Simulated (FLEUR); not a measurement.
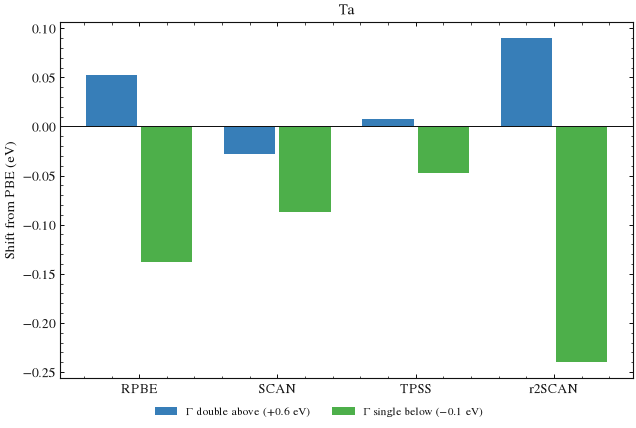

Levels near the Fermi level of hcp Ta, space group P6_3/mmc, 2 atoms in the cell (a = 2.900 Å, c = 5.166 Å (hexagonal axes)), a metal, by five methods on one cell, as shifts from PBE. Each level is counted from the Fermi level of its run and named by k point, degeneracy (spin aside) and side; the legend gives its PBE energy.

Which method departs most from PBE, and how?

Answer. r2SCAN: it moves Γ double above by +0.09 eV and Γ single below by −0.24 eV.

```csv
method,Γ double above (eV),Γ single below (eV)
PBE,0.58,−0.15
RPBE,0.63,−0.29
SCAN,0.55,−0.24
TPSS,0.59,−0.20
r2SCAN,0.67,−0.39
```

Settings. PBE: all-electron, 11×11×5 k mesh, Fermi-Dirac smearing of 0.05 eV (FLEUR MaX-R8.1 (later development tree)). RPBE: all-electron, 11×11×5 k mesh, Fermi-Dirac smearing of 0.05 eV (FLEUR). SCAN: all-electron, 11×11×5 k mesh, Fermi-Dirac smearing of 0.05 eV (FLEUR MaX-R8.1 (later development tree)). TPSS: all-electron, 11×11×5 k mesh, Fermi-Dirac smearing of 0.05 eV (FLEUR MaX-R8.1 (later development tree)). r2SCAN: all-electron, 11×11×5 k mesh, Fermi-Dirac smearing of 0.05 eV (FLEUR). No run carries moments or holds spin-orbit coupling.

Spin-orbit coupling is left out, which matters for Ta. This isn't the form of Ta at room conditions, which is bcc. SCAN, TPSS and r2SCAN: the meta-GGA is that of a development version, with a GGA for the radial functions and cores and without core tails. The Fermi levels are those of this mesh and smearing.

Wall-clock times with 2 atoms in the input: RPBE band structure, 36 s; PBE band structure, 38 s; r2SCAN band structure, 48 s; TPSS band structure, 50 s; SCAN band structure, 54 s. They ran on one thread of Arm Neoverse V2. Launch command: `inpgen -f crystal.txt -profile fastHighL; fleur_MPI; fleur_MPI (bands)`. Each time covers all that its run computed. The hosts were shared with other jobs.
